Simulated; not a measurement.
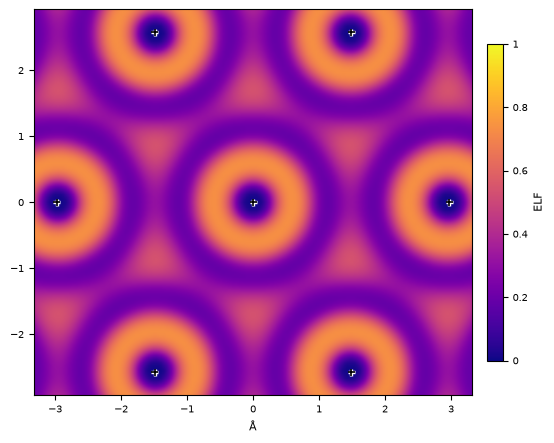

The ELF on a plane through atoms (crosses mark nuclei in the plane).

Method: DFT, PBEsol, PAW with the program's default frozen-core files, scalar-relativistic.

Candidates:
A. Ta, a = 4.21 Å, b = 4.21 Å, c = 4.21 Å, α = 90.00°, β = 90.00°, γ = 90.00°. Space group Fm-3m; computed pressure about −4 GPa in this cell; computed without spin polarisation.
B. AlAs, a = 4.00 Å, b = 4.00 Å, c = 5.72 Å, α = 90.00°, β = 90.00°, γ = 90.00°. Space group I-4m2; changed on purpose from its base cell (zz strain of +1 %, PAW files).
C. Li, a = 3.09 Å, b = 3.09 Å, c = 5.06 Å, α = 90.00°, β = 90.00°, γ = 120.00°. Space group P6₃/mmc.

Question: Which system is this?

Answer: Candidate A: Ta on the (111) plane of the conventional cell, which holds Ta. Ta–Ta (2.97 Å): the ELF is about 0.30 at the midpoint.

Cost: 3 timed runs behind this took 3.1 to 9.8 s of wall time each, on one thread of Arm Neoverse V1 or Arm Neoverse V2. The hosts were shared, so the times are rough. The program was a development build.
